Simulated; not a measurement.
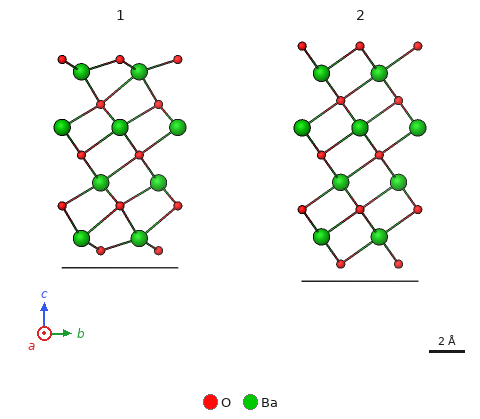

Two geometries of a slab of composition Ba₄O₅ (cut from the Fm-3m phase), drawn at one scale. One is the start of a relaxation, the other its converged end. A ball-and-stick model of the 2 × 2 repeat of the cell, outlined in the plane, without the vacuum, seen along the a axis.

The calculation used DFT PBEsol, scalar-relativistic, plane waves, PAW. Settings: plane-wave cutoff 420 eV; k-point mesh 9 × 9 × 1; occupations gaussian; smearing width 0.05 eV; no spin polarisation; dipole correction; atoms relaxed in a fixed cell; force threshold 0.02 eV/Å; at most 60 steps.

**Which one is relaxed?**

Structure 1 is the relaxed one. Case: (1 1 1) slab, atoms relaxed. The slab is the (1 1 1) face of BaO. The energy falls by 2.129 eV per cell of the calculation in 5 accepted moves (6 points after the start). Largest force component: 2.3 eV/Å at the start, 0.019 eV/Å at the end. 1 step only repeated the SCF at the same geometry. The largest moves relative to the structure's centre, 0.78 Å, are those of O atoms. By element the largest moves are O 0.78 Å, Ba 0.09 Å. The cell stays as it was. Among the contacts that change: Ba–O 2.745 → 2.352 Å, Ba–O 2.745 → 2.937 Å, Ba–O 2.745 → 2.610 Å, Ba–O 2.745 → 2.761 Å. Bond angles that change, for instance: O–Ba–O 180.0° → 157.4°, Ba–O–Ba 90.0° → 111.2°, O–Ba–O 90.0° → 111.2°.

The PBEsol relaxation behind this (9 atoms in its input) took 2.9 min (wall time) on one thread (processor not recorded). The program was a development build.
